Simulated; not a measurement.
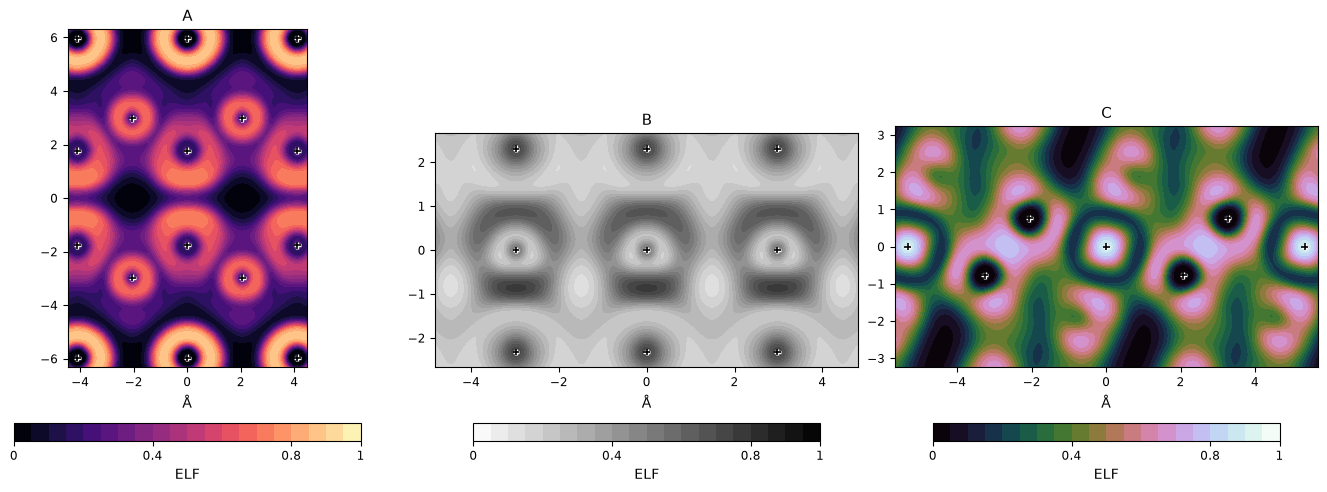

The ELF of 3 systems, each on a plane through atoms (crosses mark nuclei in the plane).

Computed with DFT LDA, scalar-relativistic, plane waves, PAW.

System 1: FeB$_{4}$, the (111) plane of the conventional cell. Space group Pnnm; computed without spin polarisation.

```cif
data_structure
_symmetry_space_group_name_H-M 'P 1'
_symmetry_Int_Tables_number 1
_cell_length_a 4.4309
_cell_length_b 5.2210
_cell_length_c 2.9652
_cell_angle_alpha 90.000
_cell_angle_beta 90.000
_cell_angle_gamma 90.000
_cell_volume 68.60
loop_
_atom_site_label
_atom_site_type_symbol
_atom_site_fract_x
_atom_site_fract_y
_atom_site_fract_z
_atom_site_occupancy
Fe1 Fe 0.00000 0.00000 0.00000 1
Fe2 Fe 0.50000 0.50000 0.50000 1
B1 B 0.25026 0.31260 0.00000 1
B2 B 0.74974 0.68740 0.00000 1
B3 B 0.75026 0.18740 0.50000 1
B4 B 0.24974 0.81260 0.50000 1
B5 B 0.33845 0.12643 0.50000 1
B6 B 0.66155 0.87357 0.50000 1
B7 B 0.83845 0.37357 0.00000 1
B8 B 0.16155 0.62643 0.00000 1
```

System 2: BaAs$_{2}$Ru$_{2}$, the (100) plane of the conventional cell. Space group I4/mmm; a structure from a database of computed crystals, not necessarily the ambient phase; computed without spin polarisation.

```
Ba As Ru
1.0
     4.11372    0.00000    0.00000
     0.00000    4.11372    0.00000
     0.00000    0.00000   11.92962
Ba As Ru
2 4 4
Direct
  0.00000 0.00000 0.00000
  0.50000 0.50000 0.50000
  0.00000 0.00000 0.64753
  0.50000 0.50000 0.14753
  0.00000 0.00000 0.35247
  0.50000 0.50000 0.85247
  0.00000 0.50000 0.25000
  0.50000 0.00000 0.75000
  0.50000 0.00000 0.25000
  0.00000 0.50000 0.75000
```

System 3: SiNi, the (010) plane of the conventional cell. Space group Pmmn; a structure from a database of computed crystals, not necessarily the ambient phase; computed without spin polarisation.

Match each panel to its system.

Answer. Panel A is system 2, BaAs$_{2}$Ru$_{2}$: the plane holds Ba, As and Ru. As–Ru (2.39 Å): the ELF is about 0.40 at the midpoint. Panel B is system 3, SiNi: the plane holds Si and Ni. Si–Ni (2.31 Å): the ELF peaks at about 0.65 in the valence shell of Si, 0.9 Å from its nucleus, and is about 0.45 at the midpoint. Panel C is system 1, FeB$_{4}$: the plane holds Fe and B.

Cost: 3 timed runs behind this (LDA cell relaxation; inputs of 4 to 10 atoms) took 77 s to 3.4 min of wall time each, on 1 to 2 threads of various AMD EPYC and Intel Xeon processors. Launch command of the longest: `dft run input.yaml --threads 1 --pin off --max-ram 2560MiB --backend cpu --events-out ev --progress --plain --runs-dir out`. The hosts were shared, and the program was a development build.
